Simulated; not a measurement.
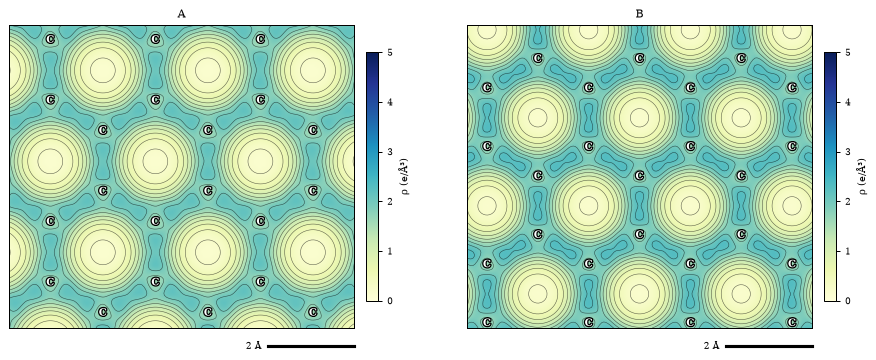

C. The valence electron density of two cells that differ in size, on the (001) plane of each (indices in the axes of the calculation cell), at one length scale and on one colour scale: A has 12.5 Å³ an atom and B 11.4.

The calculation used DFT LDA, scalar-relativistic, plane waves, PAW.

The density is the valence pseudo-density of a PAW calculation; it isn't the true density close to the nuclei.

The larger cell:

```cif
data_structure
_symmetry_space_group_name_H-M 'P 1'
_symmetry_Int_Tables_number 1
_cell_length_a 2.4446
_cell_length_b 2.4446
_cell_length_c 29.0883
_cell_angle_alpha 90.000
_cell_angle_beta 90.000
_cell_angle_gamma 120.000
_cell_volume 150.54
loop_
_atom_site_label
_atom_site_type_symbol
_atom_site_fract_x
_atom_site_fract_y
_atom_site_fract_z
_atom_site_occupancy
C1 C 0.66667 0.33333 0.00144 1
C2 C 0.66667 0.33333 0.50146 1
C3 C 0.66667 0.33333 0.72985 1
C4 C 0.66667 0.33333 0.22987 1
C5 C 0.00000 0.00000 0.61569 1
C6 C 0.33333 0.66667 0.22985 1
C7 C 0.00000 0.00000 0.11569 1
C8 C 0.66667 0.33333 0.61763 1
C9 C 0.33333 0.66667 0.72987 1
C10 C 0.33333 0.66667 0.11763 1
C11 C 0.33333 0.66667 0.50144 1
C12 C 0.33333 0.66667 0.00146 1
```

The smaller cell: a = 2.366 Å, b = 2.366 Å, c = 28.153 Å, α = 90.00°, β = 90.00°, γ = 120.00°.

### What does the compression do to the bonding and the properties?

From the larger cell to the smaller, the shortest C–C contact goes from 1.41 to 1.37 Å, and the density at its midpoint from 2.1 to 2.3 e/Å³; the pressure goes from −0.1 to 23 GPa.

PAW datasets: the set soft_1.

Time and hardware: two timed runs behind this (LDA single point; inputs of 12 atoms) needed 18 s of wall time each, on 4 threads of AMD EPYC 7R43 (Zen 3). Launch command: `dft run input.yaml --threads 4 --pin off --max-ram 8192MiB --backend cpu --events-out ev --progress --plain --runs-dir out`. The hosts were shared with other jobs. The program was a development build.
